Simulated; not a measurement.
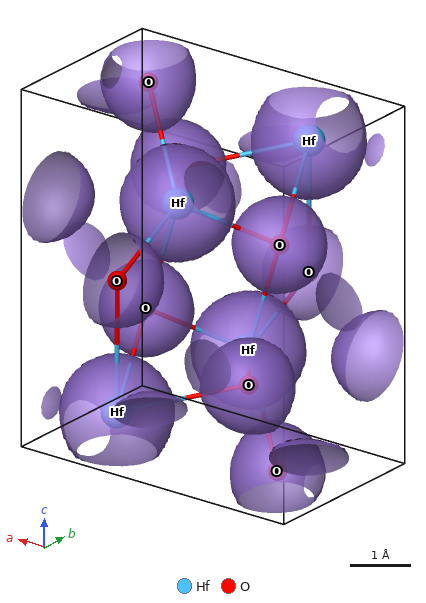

Figure 1: HfO2. Isosurface of the valence pseudo-density at 0.8 e/Å³ (purple), seen at an oblique angle. Sticks mark near contacts.

Space group Pnma; a structure from a database of computed crystals, not necessarily the ambient phase; computed pressure about 3 GPa in this cell.

Level of theory: Kohn-Sham DFT of a periodic cell, PBE, built-in PAW.

What does this surface tell about the bonding?

Answer. At this value the density breaks into separate islands; it holds about 85 % of the electrons treated as valence (semicore included). It bridges none of the near contacts. It is pinched off along the sampled Hf–O (2.14 Å) and Hf–O (2.27 Å) contacts. On the grid the lowest density along these lines, outside the cores, is 0.63 e/Å³ (Hf–O, 2.14 Å) and 0.45 e/Å³ (Hf–O, 2.27 Å).

Timing: the PBE single point behind this (12 atoms in its input) took 11 s on 4 threads of Arm Neoverse V2, with a peak memory of 0.75 GiB. The host was shared, so the time is rough. The program was a development build.
